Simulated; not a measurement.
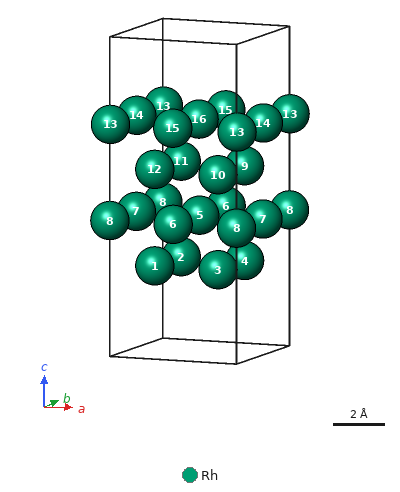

Fig. 1: The structure (spheres-only view of the cell of the calculation, with the vacuum cut short, seen slightly off an axis; atoms are numbered from 1 in the order of the input). An atom can appear more than once, as a periodic image.

## Run report: Rh, single-point calculation (part 1 of 2)

Rh (slab, 16 atoms in the cell), computed with DFT PBE, scalar-relativistic, plane waves, PAW, no spin polarisation.

The structure derives from an entry of the Crystallography Open Database. It belongs to a series of runs on one base structure; here: the slab at its places in the relaxed adsorbed structure. Figures and captions count atoms from 1; the log counts them from 0 in places.

### Log
```
Engine: dft, x86_64-unknown-linux-gnu
Pseudopotentials: kind: paw
Pseudopotential: Rh, paw, valence charge 17, recommended cutoff 420 eV (normal), Rh.paw
Functional definition: PBE
  parameter kappa = 0.804
  parameter beta = 0.06672455060314922
  exchange = pbe_x(kappa = kappa, mu = beta*pi^2/3)
  correlation = pbe_c(beta = beta)
Crystal: 16 atoms, lattice volume = 756.046 Å³
Basis set: ecut = 420 eV, 14659 PW (Γ), exchange–correlation on 80×80×360 points (8 copies of the dense FFT grid, shifted against one another)
Bands: 164, of which v1, the nominal top of the filled ones, is band 136 counted from 1 (135 counted from 0)
Symmetry: 1 space group operations
Space group: P1 (ITA 1), of the structure as read, at distance tolerance 9.1e-5 Å
k-points: 10 of 16 (time reversal used)
Non-local potential: Rh, projectors of the file, l = 0: 3, l = 1: 2, l = 2: 2, l = 3: 1
PAW form: soft (Blöchl's): semilocal exchange-correlation on the pseudo side does not see the compensation charge
PAW one-centre angular grid: Rh, 590 points (default); XC on 64 Gauss nodes
Initial density: superposition of atomic densities (neutral atoms: chi_scale 0, normalization atom), corrected by the library's trained network
Initial wavefunctions: pseudopotential atomic-orbital guess
Functional: x = pbe(κ = 0.804, μ = 0.2195149727645171), c = pbe(β = 0.06672455060314922)
SCF iter   1: F=—  HF=-102437.115515 eV  |F-HF|=—  |Δ(HF+E_count)|=         —  Δρ=7.15e-3  dr2=1.10e0  ethr=1.77e-3  p=-0.002 e·Å  D=-4.60e-4 V/Å  ΔV_dip=0.01 eV  dr2_dipole=9.65e-4  V_vac-E_F(+/−)=4.77/4.76 eV  ⟨swp⟩=7.4  Hψ=6716  notcnv=0  defer=33
efield: sawtooth ramp at fractional position 0.9019 (placed from the atoms, in the widest stretch of the axis that holds none; the zero of the levels goes with the place), width 0.0400; the density the first Hamiltonian is built on has a dipole p = -0.002 e·Å; the dipole correction subtracts the counter field D = -4.60e-4 V/Å, which shifts the + side's vacuum level by +0.01 eV against the − side's; the planar-averaged density in the ramp window peaks in size at 2.8e-6 e/Å³
preconditioner: auto → LDOS  [metal: Δε(μ)=0.025 eV  Ē_g=5.040 eV  σ=0.100 eV  W_gap=0.14  n_scr=138 (ndim 8)  ℏωp=16.2 eV  f_vac=0.639  D(μ)=29.92/eV (n_scr^D=248)  β→1.0]
SCF iter   2: F=—  HF=-102437.095026 eV  |F-HF|=—  |Δ(HF+E_count)|=   2.05e-2  Δρ=5.45e-3  dr2=2.18e-1  ethr=4.03e-4  p=-0.001 e·Å  D=-2.18e-4 V/Å  ΔV_dip=0.01 eV  dr2_dipole=1.87e-4  V_vac-E_F(+/−)=5.03/5.03 eV  ⟨swp⟩=2.2  Hψ=2322  notcnv=0  defer=117
SCF iter   3: F=—  HF=-102437.079912 eV  |F-HF|=—  |Δ(HF+E_count)|=   1.51e-2  Δρ=2.25e-3  dr2=4.22e-2  ethr=8.00e-5  p=-0.001 e·Å  D=-1.48e-4 V/Å  ΔV_dip=0.00 eV  dr2_dipole=1.50e-6  V_vac-E_F(+/−)=5.00/5.00 eV  ⟨swp⟩=2.0  Hψ=2339  notcnv=0  defer=117
SCF iter   4: F=—  HF=-102437.074638 eV  |F-HF|=—  |Δ(HF+E_count)|=   5.27e-3  Δρ=6.24e-4  dr2=2.34e-3  ethr=1.55e-5  p=-0.000 e·Å  D=-1.06e-4 V/Å  ΔV_dip=0.00 eV  dr2_dipole=1.81e-7  V_vac-E_F(+/−)=5.04/5.04 eV  ⟨swp⟩=2.0  Hψ=2212  notcnv=0  defer=117
SCF iter   5: F=—  HF=-102437.074558 eV  |F-HF|=—  |Δ(HF+E_count)|=   8.00e-5  Δρ=1.35e-4  dr2=7.91e-4  ethr=8.59e-7  p=-0.000 e·Å  D=-6.28e-5 V/Å  ΔV_dip=0.00 eV  dr2_dipole=6.20e-7  V_vac-E_F(+/−)=5.06/5.05 eV  ⟨swp⟩=2.0  Hψ=2233  notcnv=0  defer=117
SCF iter   6: F=—  HF=-102437.074610 eV  |F-HF|=—  |Δ(HF+E_count)|=   5.15e-5  Δρ=4.80e-5  dr2=5.21e-5  ethr=2.91e-7  p=-0.000 e·Å  D=-3.51e-5 V/Å  ΔV_dip=0.00 eV  dr2_dipole=3.42e-7  V_vac-E_F(+/−)=5.07/5.07 eV  ⟨swp⟩=2.0  Hψ=1749  notcnv=0  defer=117
SCF iter   7: F=—  HF=-102437.073915 eV  |F-HF|=—  |Δ(HF+E_count)|=   6.94e-4  Δρ=2.89e-5  dr2=8.39e-6  ethr=1.92e-8  p=-0.000 e·Å  D=-2.26e-5 V/Å  ΔV_dip=0.00 eV  dr2_dipole=2.18e-8  V_vac-E_F(+/−)=5.07/5.07 eV  ⟨swp⟩=3.1  Hψ=3619  notcnv=0  defer=110
SCF iter   8: F=—  HF=-102437.073918 eV  |F-HF|=—  |Δ(HF+E_count)|=   3.03e-6  Δρ=1.48e-5  dr2=9.71e-7  ethr=3.08e-9  p=-0.000 e·Å  D=-1.48e-5 V/Å  ΔV_dip=0.00 eV  dr2_dipole=4.39e-10  V_vac-E_F(+/−)=5.07/5.07 eV  ⟨swp⟩=2.3  Hψ=2685  notcnv=0  defer=100
SCF iter   9: F=-102437.073918 eV  HF=-102437.073918 eV  |F-HF|=9.32e-8  |Δ(HF+E_count)|=   1.88e-8  Δρ=5.19e-6  dr2=9.60e-8  ethr=3.68e-11  p=-0.000 e·Å  D=-1.36e-5 V/Å  ΔV_dip=0.00 eV  dr2_dipole=2.91e-10  V_vac-E_F(+/−)=5.07/5.07 eV  ⟨swp⟩=22.0  Hψ=8846  notcnv=0
SCF 1 converged in 9 iterations: F = -102437.073918 eV  dr2 = 9.60e-8
  greatest PAW one-centre occupation: 1.000 electrons in one spin orbital (limit 2), on the Rh atom at site 7 (counted from 0), in its partial waves of l = 0
SCF converged after 9 iterations
Free energy (F): -102437.073918 eV
Harris-Foulkes:  -102437.073918 eV  (|F-HF|=9.32e-8)
Internal energy: -102436.919094 eV  (E = F + TS)
E sigma→0 (E₀):  -102436.996506 eV
Entropy (-TS):   -0.154825 eV (-9.677 meV/atom)
Fermi energy:    2.913810 eV
Dipole field:    D = -0.000025 V/Å  (p = -0.000106 e·Å, saw-weighted, corrected)
Work function:   Φ+ = 5.0738 eV   Φ− = 5.0732 eV
Levels:          The Fermi level and band energies are counted from a zero that moves with the ramp; work functions are not
--- Per-component energies (eV) ---
  E_band       = -6542.375442
  E_kinetic    = 9147.198080
  E_local      = -518012.238772  (includes V_loc(G=0)·N_el)
  E_nonlocal   = 5691.981521
  E_hartree    = 252704.154395
  E_xc         = -3530.771685
  E_vxc        = -4429.771809  (∫ρ·V_xc dr)
  E_paw        = -57396.996011  (= ΣΔE_a)
  E_vpaw       = -4347.852547  (= ΣTr[D̂ρ^β])
  E_aug_tail   = 0.013921  (compensation charges beyond the density's cutoff)
  E_efield     = 0.000000  (sawtooth field / dipole correction)
  E_vefield    = -0.000047  (∫n·V_field dr)
  E_ewald      = 208959.739457
  E_smearing   = -0.154825  (= −TS)
  E_closure    = -0.000000  (closes the sum)
  Σ components = -102437.073918   (vs F -102437.073918, Δ=0.00e0)
--- Forces (eV/Å), atoms counted from 1 ---
  atom   1  Rh     0.00014324     0.00013153     0.44650342
  atom   2  Rh    -0.00006259    -0.00017043     0.43569968
  atom   3  Rh    -0.00016070    -0.00012990     0.44080517
  atom   4  Rh     0.00001788     0.00006325     0.46347938
  atom   5  Rh    -0.10018366    -0.04737704    -0.56058075
  atom   6  Rh    -0.09965119     0.04642490    -0.56151164
  atom   7  Rh     0.09943801    -0.04782771    -0.56132793
  atom   8  Rh     0.09893040     0.04689034    -0.56281852
  atom   9  Rh    -0.00080395     0.00062649     1.03043398
  atom  10  Rh     0.00082413    -0.00039610     0.92862588
  atom  11  Rh     0.00194277    -0.00248519     0.64099508
  atom  12  Rh     0.00056760     0.00485230     0.17003971
  atom  13  Rh    -0.26716541    -0.13448381    -0.57939373
  atom  14  Rh    -0.26739287     0.13423897    -0.57890091
  atom  15  Rh     0.26672354    -0.13727610    -0.57736038
  atom  16  Rh     0.26683320     0.13691866    -0.57464838
  max |Σ_I F_I| component: 4.01e-5 eV/Å
--- Band table (eV; the first three rows and the last of 10) ---
  k-point 0: bands = ["-75.9355", "-75.8734", "-75.8733", "-75.8690", "-75.8447", "-75.8394", "-75.8377", "-75.8068", "-75.1934", "-75.1782", "-75.1603", "-75.1592", "-75.1448", "-75.1442", "-75.1251", "-75.1100", "-44.0459", "-44.0434", "-44.0285", "-44.0271", "-44.0153", "-44.0145", "-43.9754", "-43.8065", "-43.8062", "-43.7276", "-43.7256", "-43.7155", "-43.7126", "-43.6955", "-43.6798", "-43.6496", "-43.6477", "-43.6457", "-43.5596", "-43.5580", "-43.5385", "-43.5324", "-43.5085", "-43.5034",
      "-43.2751", "-43.2729", "-43.2640", "-43.2615", "-43.2579", "-43.2557", "-43.2479", "-43.2451", "-42.9486", "-42.9469", "-42.9466", "-42.9351", "-42.9332", "-42.9240", "-42.9213", "-42.9211", "-42.9194", "-42.9194", "-42.9153", "-42.9046", "-42.9032", "-42.9005", "-42.8973", "-42.8763", "-4.1945", "-2.9293", "-2.7523", "-2.7203", "-2.5646", "-2.5629", "-2.5596", "-2.5553", "-2.5462", "-2.3721", "-2.3542", "-2.3521", "-1.8829", "-1.6181", "-1.5411", "-1.5226",
      "-1.2523", "-1.2474", "-1.2468", "-1.2423", "-0.8805", "-0.8759", "-0.7123", "-0.3298", "-0.3290", "-0.3277", "-0.3212", "-0.1737", "0.0393", "0.0423", "0.0558", "0.0597", "0.2104", "0.2108", "0.2240", "0.2300", "0.3171", "0.3196", "0.7980", "0.8098", "0.8242", "0.8257", "0.9556", "0.9564", "1.2789", "1.2834", "1.2950", "1.3009", "1.3120", "1.5037", "1.5162", "1.7636", "1.8823", "2.1215", "2.3600", "2.3725",
      "2.6395", "2.6445", "2.6549", "2.6713", "2.6862", "2.6877", "2.6912", "2.6995", "2.7770", "2.7778", "2.7817", "2.9476", "2.9496", "3.1904", "3.1906", "3.3434", "3.3442", "3.3493", "3.3505", "3.3509", "3.5196", "3.6376", "3.6395", "3.8065", "3.8320", "3.8445", "4.3951", "4.4146", "4.7988", "4.7992", "4.8000", "4.8082", "5.3978", "5.7395", "5.7400", "5.7511", "5.7586", "7.4446", "7.4447", "7.8981",
      "7.9631", "8.5992", "8.5995", "8.6046"]
  k-point 1: bands = ["-75.9277", "-75.8853", "-75.8684", "-75.8655", "-75.8444", "-75.8439", "-75.8336", "-75.8111", "-75.1886", "-75.1733", "-75.1649", "-75.1545", "-75.1496", "-75.1393", "-75.1301", "-75.1150", "-44.0319", "-44.0126", "-44.0029", "-43.9995", "-43.9895", "-43.9864", "-43.9636", "-43.8129", "-43.7996", "-43.7476", "-43.7317", "-43.7235", "-43.7087", "-43.7074", "-43.6872", "-43.6514", "-43.6391", "-43.6128", "-43.6036", "-43.5870", "-43.5788", "-43.5565", "-43.5234", "-43.5068",
      "-43.2699", "-43.2604", "-43.2585", "-43.2502", "-43.2333", "-43.2158", "-43.2076", "-43.1980", "-42.9999", "-42.9839", "-42.9706", "-42.9585", "-42.9436", "-42.9401", "-42.9317", "-42.9246", "-42.9237", "-42.9204", "-42.9172", "-42.9151", "-42.9056", "-42.9034", "-42.8943", "-42.8798", "-3.8223", "-2.6833", "-2.5456", "-2.5079", "-2.4775", "-2.4677", "-2.2987", "-2.2916", "-2.2600", "-2.2071", "-2.2003", "-2.1116", "-1.7031", "-1.4483", "-1.3706", "-1.2978",
      "-1.2705", "-1.2524", "-1.1992", "-1.1893", "-0.8636", "-0.8438", "-0.6608", "-0.6300", "-0.6222", "-0.5420", "-0.1596", "0.0037", "0.0080", "0.0234", "0.0454", "0.1828", "0.2154", "0.2205", "0.3173", "0.3457", "0.3666", "0.3874", "0.6122", "0.6282", "0.6353", "0.6463", "0.7803", "0.8416", "0.8533", "1.2562", "1.3333", "1.3650", "1.5065", "1.5199", "1.5478", "1.8140", "1.8492", "2.0701", "2.0786", "2.1395",
      "2.1521", "2.1901", "2.1921", "2.2146", "2.3297", "2.3832", "2.4752", "2.6645", "2.6768", "2.8561", "2.8605", "2.8717", "2.8734", "2.8950", "2.9722", "2.9804", "3.0490", "3.0685", "3.2702", "3.3274", "3.3301", "3.3538", "3.3594", "3.3636", "3.4685", "3.5453", "3.7083", "3.8412", "3.8441", "4.8249", "4.8560", "5.9507", "5.9587", "6.0835", "6.0972", "6.6228", "7.3013", "7.3060", "7.3225", "8.2643",
      "8.2971", "8.9035", "8.9043", "9.0246"]
```

The PBE single point behind this (16 atoms in its input) took 54 s of wall time on 4 threads of Intel Xeon at 2.5 GHz (Skylake/Cascade Lake), with a peak memory of 2.5 GiB. Command: `dft run input.yaml --threads 4 --pin off --max-ram 10240MiB --backend cpu --events-out ev --progress --plain --runs-dir out`. The host was shared, so the time is rough. The program was a development build.
